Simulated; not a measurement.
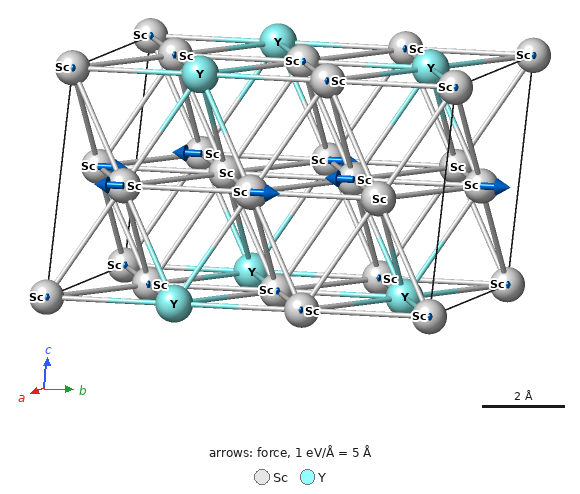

Starting geometry of a crystal of YSc₅ (set up in C2/m) with the computed forces as blue arrows. The picture is a ball-and-stick view of the conventional cell (2 times the calculation's cell), seen slightly off an axis. Lengths and directions refer to the drawn axes.

Level of theory: DFT PBE, scalar-relativistic, plane waves, PAW; settings changed.

Input file:
```yaml
crystal:
  lattice:
    - [4.6916452095, 2.3458226048, -2.3458226048]
    - [2.3458226048, 4.6916452095, 2.3458226048]
    - [4.6916452095, -2.3458226048, 2.3458226048]
  atoms:
    - { symbol: Sc, position: [0.5, 0.0, 0.5] }
    - { symbol: Sc, position: [0.8333333333, 0.3333333333, 0.5] }
    - { symbol: Sc, position: [0.0, 0.0, 0.0] }
    - { symbol: "Y", position: [0.3333333333, 0.3333333333, 0.0] }
    - { symbol: Sc, position: [0.6666666667, 0.6666666667, 0.0] }
    - { symbol: Sc, position: [0.1666666667, 0.6666666667, 0.5] }
basis:
  ecutwfc: 420
kpoints:
  mp_grid: { grid: [8, 8, 6] }
hamiltonian:
  xc: pbe
scf:
  occupations: { method: gaussian, width: 0.1 }
  mixing: { algorithm: msr1, beta: 0.7 }
output:
  forces: true
  eigenvalues: true
  stress: true
relax:
  adjacent_minimum: "off"
  f_tol: 0.015
  max_steps: 60
  cell: { stress_tol: 0.15 }
```

Command:
```bash
dft run input.yaml --threads 1 --pin off --max-ram 2560MiB --backend cpu --events-out ev --progress --plain --runs-dir out
```

### Is this structure relaxed? If not, where do the atoms go?

It isn't relaxed: the largest force vector, on Sc atoms, is 0.15 eV/Å. The atoms end up moving mostly along the starting forces (cosine between the two patterns 1.00). The largest moves relative to the cell, 0.037 Å, are those of Sc1 and Sc6. Sc6 goes along −b. Y stays in place. The volume changes by +0.2 %, with a 5.746 → 5.749 Å (+0.1 %), b 9.952 → 9.954 Å (0.0 %), c 5.746 → 5.752 Å (+0.1 %). Near-neighbour distances that change, for instance: Sc1–Sc6 3.317 → 3.392 Å, Sc1–Sc2 3.317 → 3.281 Å, Sc1–Y4 3.317 → 3.339 Å, Sc1–Sc2 (another image) 3.317 → 3.338 Å. The space group stays C2/m (No. 12). The energy falls by 5.1 meV per cell of the calculation in 1 accepted move (2 points after the start). Largest force component: 0.11 eV/Å at the start, 0.01 eV/Å at the end. Pressure: 0.07 GPa at the start and −0.02 GPa at the end. At 1 point the geometry stayed and the basis and grid were re-selected for the new cell (energy shift of less than 0.05 meV per cell of the calculation at most each time).

The run behind this (6 atoms in its input) took 2 min of wall time on one thread of Intel Xeon Platinum 8375C (Ice Lake), with a peak memory of 0.83 GiB. The host was shared, so the time is rough. The program was a development build.
